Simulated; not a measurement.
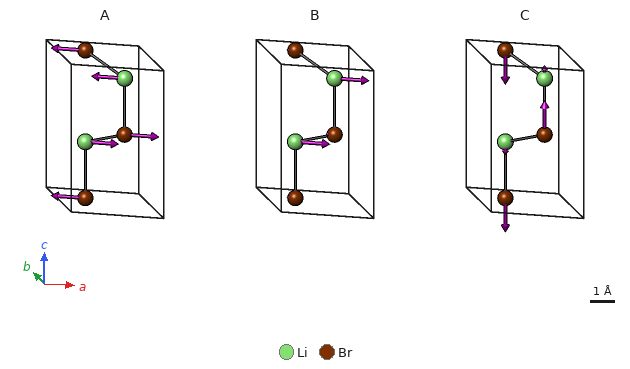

Modes of a crystal of LiBr, space group P6₃mc (No. 186), at the zone centre (one member of each degenerate set). Displacements are drawn as purple arrows; their common scale and sign are arbitrary. A ball-and-stick model of the cell of the calculation, seen slightly off an axis.

Computed with DFT PBEsol, scalar-relativistic, plane waves, PAW.

Frequencies are those without the non-analytic (LO–TO) term.

### Give the symmetry species and the selection rules of each.

A is E₂, Raman-active by symmetry (43 cm⁻¹). B is E₁, infrared- and Raman-active by symmetry (295 cm⁻¹). C is B₁, silent by symmetry (neither infrared- nor Raman-active) (112 cm⁻¹).

Time and hardware: the PBEsol phonon run behind this took 14 s (wall time) on 2 threads of Arm Neoverse V1, with a peak memory of 0.4 GiB. The host was shared with other jobs. The program was a development build.
